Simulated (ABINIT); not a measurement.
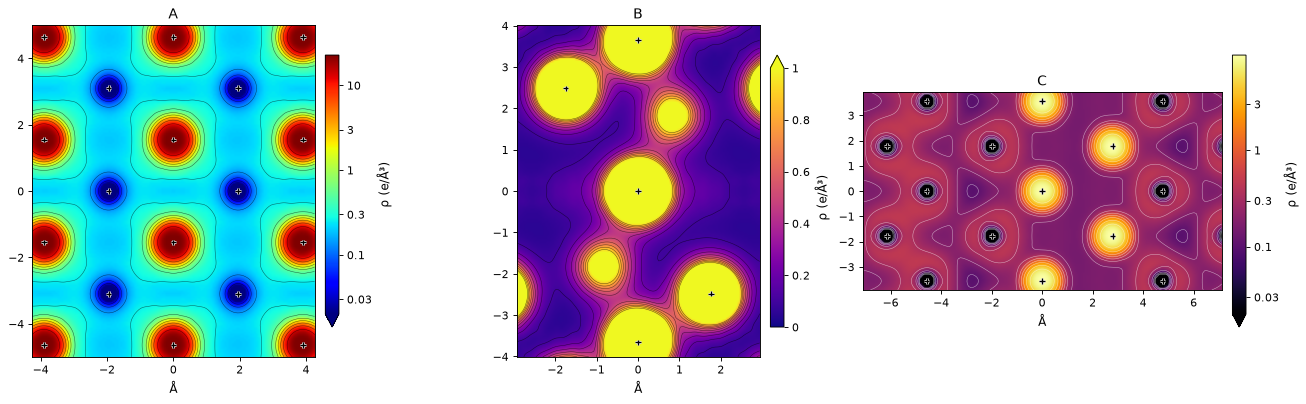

The valence charge density (pseudo) of 3 systems, each on a plane through atoms (crosses mark nuclei in the plane).

Level of theory: ABINIT 10.8.3, Kohn-Sham DFT of a periodic cell, PBEsol, JTH PAW PBE v2.0.

System 1: SnO2, the (101) plane of the conventional cell. Space group Pa-3; a cell that goes back to a database of computed crystals (as listed there, or changed since), not necessarily the ambient phase; computed pressure about −8 GPa in this cell.

System 2: TiSi2, the (100) plane of the conventional cell. Space group Cmcm; a cell that goes back to a database of computed crystals (as listed there, or changed since), not necessarily the ambient phase.

System 3: AlNi, the (100) plane of the conventional cell. Space group Cmmm; a cell that goes back to a database of computed crystals (as listed there, or changed since), not necessarily the ambient phase; spin-polarised.

```
Ni Al
1.0
     3.87739    0.00000    0.00000
     0.00000    3.90638    0.00000
     0.00000    0.00000    3.09943
Ni Al
2 2
Direct
  0.00000 0.50000 0.50000
  0.50000 0.00000 0.50000
  0.00000 0.00000 0.00000
  0.50000 0.50000 0.00000
```

Which map belongs to which system?

Panel A is system 3, AlNi: the plane holds Ni and Al. Al–Ni (2.49 Å): the density is about 0.3 e/Å³ at the midpoint. Panel B is system 1, SnO2: the plane holds Sn and O. Sn–O (2.11 Å): ρ at the midpoint is about 0.59 e/Å³. Panel C is system 2, TiSi2: the plane holds Ti and Si. Si–Si (2.38 Å): ρ at the midpoint is about 0.46 e/Å³.

Wall time of the runs: PBEsol single point (2 runs, 2 to 6 atoms), 6 to 12 min each; PBEsol band structure (12 atoms), 18 min. They ran on one thread of various AMD EPYC, Arm Neoverse and Intel Xeon processors. Launch command: `abinit run.abi > log 2>&1`. The times give a sense of scale, and aren't a controlled comparison. The hosts were shared with other jobs.
